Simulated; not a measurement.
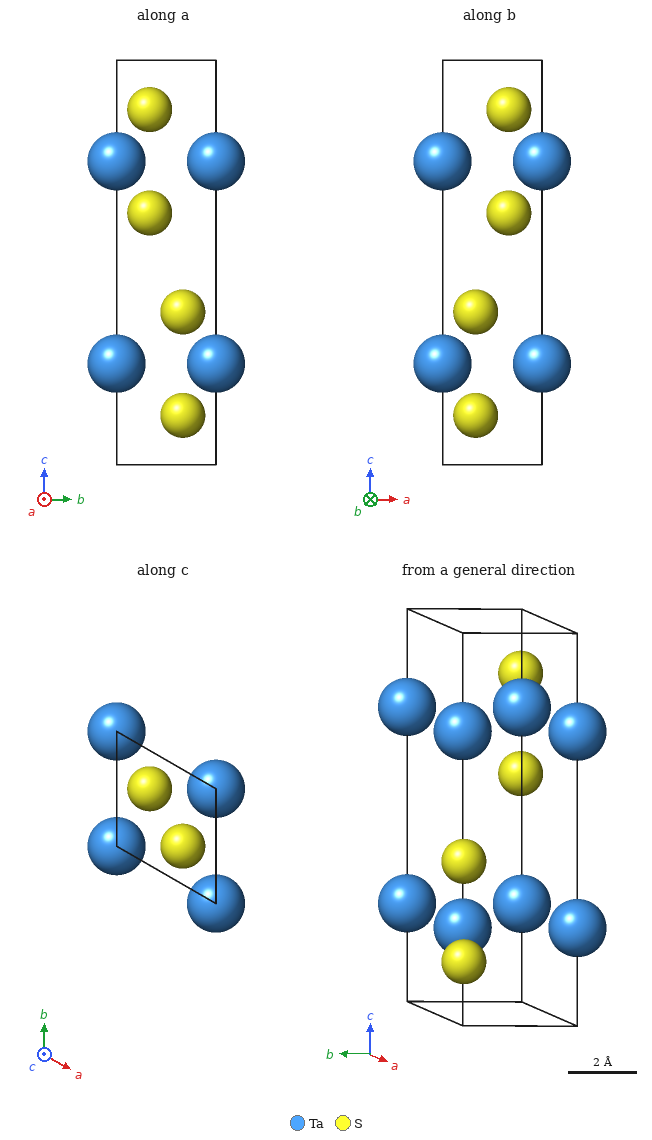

This spheres-only model is shown along the a axis, along the b axis, along the c axis and from a general direction. The conventional unit cell is outlined; an atom on or near a face, edge or corner is repeated at each equivalent position.

What composition does the cell have?

Answer. TaS2. The cell holds 2 Ta, 4 S, counting shared atoms by their share.

Which Bravais lattice does it have?

Answer. Primitive hexagonal.

What is the Hermann-Mauguin symbol of the space group?

Answer. P6_3/mmc (No. 194), with Ta on 2b and S on 4f.

Which known structure type is this?

Answer. 2H-NbSe₂ type.

Source of the structure: a structure listed in the Materials Project. It was relaxed with DFT PBEsol, scalar-relativistic, plane waves, PAW under a constraint or pressure on the cell, so some stress remains.

At this level of theory the cell isn't at rest (stretched, at -5 GPa), so its distances can differ from those at equilibrium, the more so the softer the solid.

The PBEsol cell relaxation behind this (6 atoms in its input) took 40 s of wall time on one thread of Intel Xeon 6975P-C (Granite Rapids), with a peak memory of 0.51 GiB. The host was shared, and the program was a development build.
